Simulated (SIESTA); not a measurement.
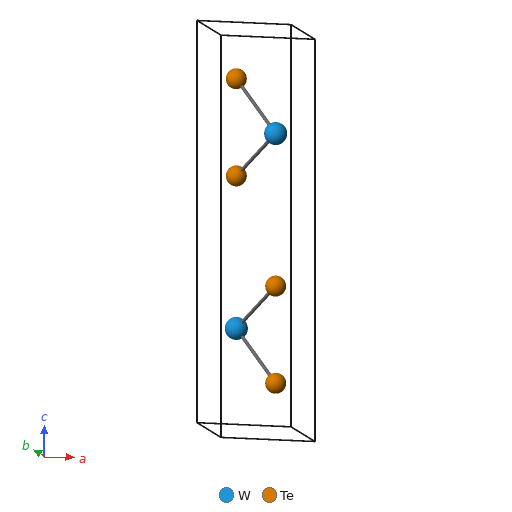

System: Te₂W, space group P6_3/mmc (No. 194). The picture shows the conventional cell.

Starting cell:
```
W Te
1.0
     3.56155    0.00000    0.00000
    -1.78077    3.08439    0.00000
     0.00000    0.00000   14.84723
W Te
2 4
Direct
  0.66667 0.33333 0.75000
  0.33333 0.66667 0.25000
  0.33333 0.66667 0.62918
  0.66667 0.33333 0.37082
  0.66667 0.33333 0.12918
  0.33333 0.66667 0.87082
```

Calculation (SIESTA 5.4.2): DFT in numerical atomic orbitals with pseudopotentials, no spin polarisation; energies at scaled volumes of the given cell, shape and fractions fixed, counted from the fit's minimum, third-order Birch-Murnaghan fit. Level: LDA.

```csv
setting,value
k mesh,7×7×2
occupations,Fermi–Dirac
smearing width,0.05 eV
potentials,"PseudoDojo 0.4 standard, converted to PSML, two zetas on semicore shells"
program settings,"basis DZP, mesh cutoff 800 Ry"
```

Predict the energy and pressure against volume. The volume takes the values 25.55, 26.10, 26.64, 27.18, 27.73, 28.27, 28.81 Å³/atom.

A third-order Birch–Murnaghan fit gives V0 = 26.67 Å³/atom, B0 = 110 GPa and B′ = 4.5. The energy is 17.26 meV/atom at volume 25.55 Å³/atom and 51.68 meV/atom at 28.81 Å³/atom; the lowest computed point is at volume 26.64 Å³/atom (0.01 meV/atom). The pressure falls from 5.17 GPa at volume 25.55 Å³/atom to −7.17 GPa at 28.81 Å³/atom, and changes sign near 26.67 Å³/atom.

```csv
volume (Å³/atom),energy (meV/atom),pressure (GPa)
25.55,17.26,5.17
26.10,4.35,2.48
26.64,0.01,0.12
27.18,3.33,-2.02
27.73,13.52,-3.93
28.27,29.86,-5.66
28.81,51.68,-7.17
```

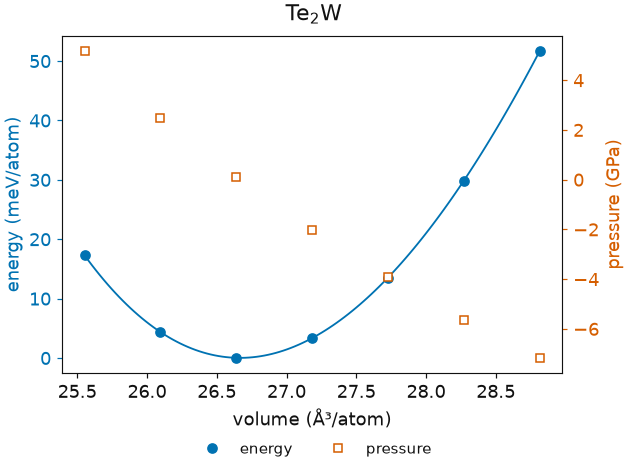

Caveats: mulliken charges of long orbitals; short basis over semicore shells; the atomic fractions, and in a volume scan the shape, are frozen while scaling, which makes layered, chain and framework solids too stiff.

The LDA equation of state behind this (6 atoms in its input) took 11 min (wall time) on one thread of Arm Neoverse V2. The host was shared, so the time is rough.
